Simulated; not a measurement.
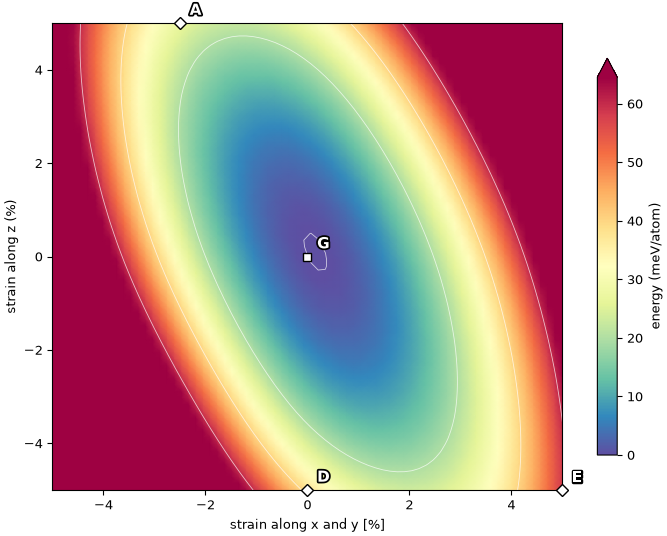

HfN (F-43m, No. 216; 2 atoms in the cell). The cell is strained homogeneously, by one strain along x and y and another along z, with fractional coordinates fixed (x, y and z along the cube axes). First axis: strain along x and y. Second axis: strain along z. Grid: 5 × 5 points. Points are written as (first, second). Energies are in meV/atom, from the lowest grid point. The reference cell is the one listed in the database, not relaxed at this level. The calculation used an electronic-structure code, DFT PBE, scalar-relativistic, plane waves, PAW. Settings: cutoff 420 eV, k-mesh 16×16×16, gaussian smearing 0.15 eV, no spin polarisation.

The picture shows a smooth colour map with a few white contour lines, one colour for all values above the top of the scale, lettered points. Between grid points the surface is interpolated.

Rank the lettered points by energy, lowest first.

Answer. G (0 meV/atom), A (27 meV/atom), D (38 meV/atom), E (58 meV/atom).
